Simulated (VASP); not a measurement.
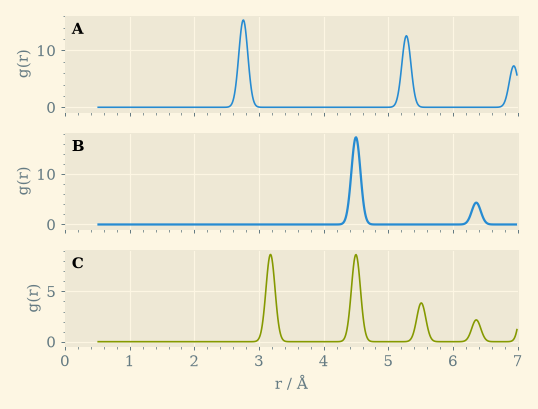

Element-resolved g(r), computed from the atomic positions of In2Pt, each distance broadened by a Gaussian of σ = 0.07 Å. It is based on an entry of the Crystallography Open Database, as set up for an electronic-structure calculation.

```cif
data_structure
_symmetry_space_group_name_H-M 'P 1'
_symmetry_Int_Tables_number 1
_cell_length_a 6.3640
_cell_length_b 6.3640
_cell_length_c 6.3640
_cell_angle_alpha 90.000
_cell_angle_beta 90.000
_cell_angle_gamma 90.000
_cell_volume 257.75
loop_
_atom_site_label
_atom_site_type_symbol
_atom_site_fract_x
_atom_site_fract_y
_atom_site_fract_z
_atom_site_occupancy
Pt1 Pt 0.00000 0.00000 0.00000 1
In1 In 0.25000 0.25000 0.75000 1
In2 In 0.25000 0.75000 0.75000 1
Pt2 Pt 0.00000 0.50000 0.50000 1
In3 In 0.25000 0.75000 0.25000 1
In4 In 0.25000 0.25000 0.25000 1
Pt3 Pt 0.50000 0.00000 0.50000 1
In5 In 0.75000 0.25000 0.25000 1
In6 In 0.75000 0.75000 0.25000 1
Pt4 Pt 0.50000 0.50000 0.00000 1
In7 In 0.75000 0.75000 0.75000 1
In8 In 0.75000 0.25000 0.75000 1
```

**Which pair of elements belongs to which panel?**

panel A is Pt–In (first distance 2.76 Å); panel B is Pt–Pt (first distance 4.50 Å); panel C is In–In (first distance 3.18 Å).

**Tabulate the first and second shells, merging distances less than 0.12 Å apart and averaging over sites.**

| pair | first shell (Å) | neighbours in it | second shell (Å) | neighbours in the second |
| --- | --- | --- | --- | --- |
| Pt–In | 2.76 | 8 In per Pt | 5.28 | 24 |
| Pt–Pt | 4.50 | 12 Pt per Pt | 6.36 | 6 |
| In–In | 3.18 | 6 In per In | 4.50 | 12 |

The PBE single point behind this (3 atoms in its input) needed 43 s of wall time on one MPI rank of Intel Xeon Platinum 8375C (Ice Lake). The command was `mpirun -np 1 vasp_std > vasp.out`. The host was shared with other jobs.
